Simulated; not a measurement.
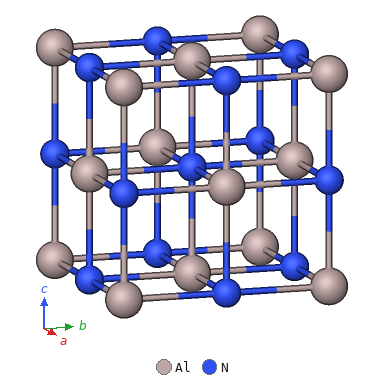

System: AlN, space group Fm-3m (No. 225). The picture shows the conventional cell.

Starting cell:
```
Al N
1.0
     0.00000    2.01297    2.01297
     2.01297    0.00000    2.01297
     2.01297    2.01297    0.00000
Al N
1 1
Direct
  0.00000 0.00000 0.00000
  0.50000 0.50000 0.50000
```

Method: plane-wave density functional theory, PAW datasets, Gaussian smearing 0.05 eV: equation of state, the given zero-pressure cell scaled in volume with shape and atoms relaxed (as far as symmetry leaves them free). Level: r2SCAN with D4, no spin polarisation. The state reached is without moments.

```tsv
setting	value
exact exchange fraction	0
fraction rule	fixed
exchange screening	0 1/Å
wave cutoff	500 eV
k mesh	10×10×10
```

V(given) is 8.16 Å³/atom.

What does the calculation give for the energy above the given cell and pressure against V/V(given)? The V/V(given) takes the values 0.96, 0.98, 1.00, 1.02, 1.04.

The energy above the given cell is 12.25 meV/atom at V/V(given) 0.96 and 10.73 meV/atom at 1.04; the lowest computed point is at V/V(given) 1.00 (0.00 meV/atom). The pressure falls from 12.43 GPa at V/V(given) 0.96 to −10.21 GPa at 1.04, and changes sign near 1.00. The bulk modulus is 281 GPa. The bulk modulus pressure slope is 3.88. The gap on the k mesh is 5.61 eV.

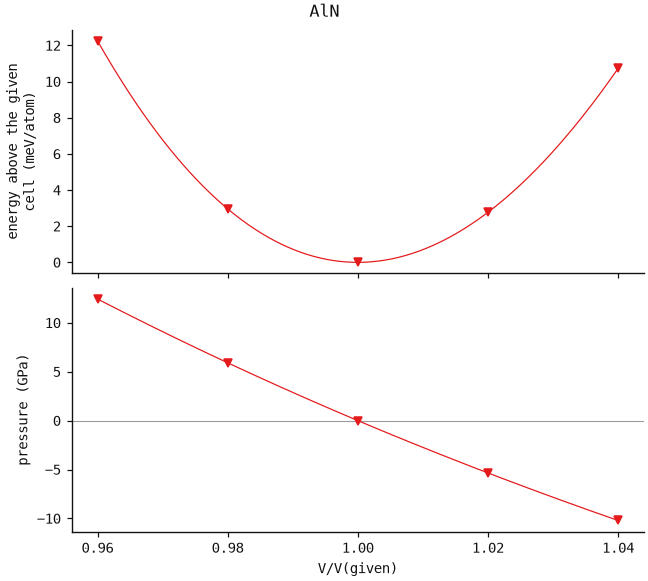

Timing: 5 of the runs behind this (inputs of 2 atoms) took 0.62 to 0.65 s of wall time each (median 0.63 s), on 4 threads of Arm Neoverse V2. Launch command: `dft run input.yaml --threads 4 --pin off --max-ram 8192MiB --backend cpu --events-out ev --progress --plain --runs-dir out`. The hosts were shared, and the program was a development build.
